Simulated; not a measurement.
System: TaN, space group P6_3/mmc (No. 194).

Starting cell:
```
CELL_PARAMETERS angstrom
2.91710 0.00000 0.00000
-1.45855 2.52628 0.00000
0.00000 0.00000 5.91485
ATOMIC_POSITIONS crystal
Ta 0.00000 0.00000 0.00000
Ta 0.00000 0.00000 0.50000
N 0.33333 0.66667 0.25000
N 0.66667 0.33333 0.75000
```

Method: energy, stress and cell of a relaxed crystal along a series of strains, atoms and what the cell freedom names relaxed within the symmetry; stress is positive in compression; plane waves with PAW datasets, Γ-centred k mesh; energies extrapolated to zero smearing. Level: PBE, no spin polarisation.

wave cutoff 420 eV; k mesh 24×24×10; occupations Gaussian; smearing width 0.1 eV; strain kind uniaxial along c; cell freedom lengths a and b free, angles held.

Describe the result: the energy change, stress zz and volume change against strain. The strain takes the values −6, −4, −2, 0, 2, 4, 6 %.

The energy rises on both sides of the starting structure, which is therefore the lowest of these points. The energy change is 95.18 meV/atom at strain −6 % and 84.11 meV/atom at 6 %; the lowest computed point is at strain 0 % (0.00 meV/atom). The stress zz falls from 44.47 GPa at strain −6 % to −40.03 GPa at 6 %, and changes sign near 0 %. The volume change rises from −3.03 % at strain −6 % to 4.33 % at 6 %. The solid is metallic at every point.

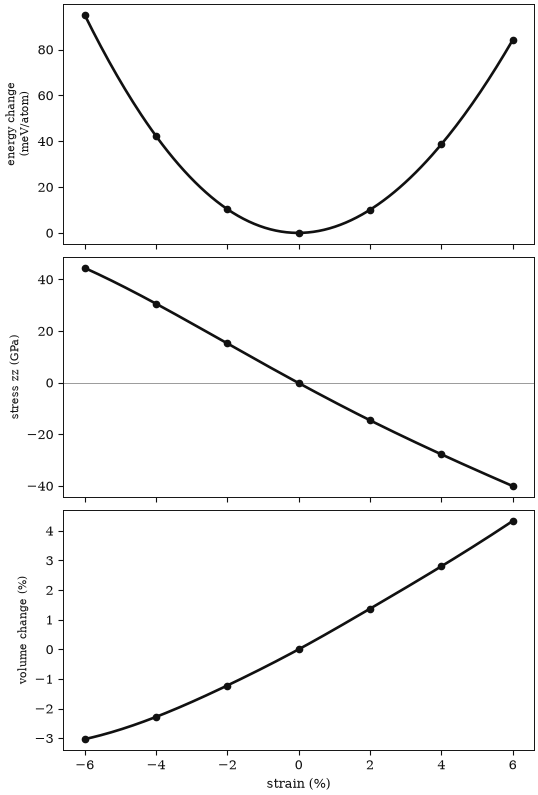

Limits of the calculation: given cell holds a small stress on this mesh.

Wall time of the runs with 4 atoms in the input: PBE single point, 17 s on one thread of Arm Neoverse V1; PBE cell relaxation (6 runs), 75 s to 2.7 min each on one thread of Intel Xeon Platinum 8559C (Emerald Rapids). Launch command: `dft run input.yaml --threads 1 --pin off --max-ram 2560MiB --backend cpu --events-out ev --progress --plain --runs-dir out`. This isn't a like-for-like benchmark. The hosts were shared, and the program was a development build.
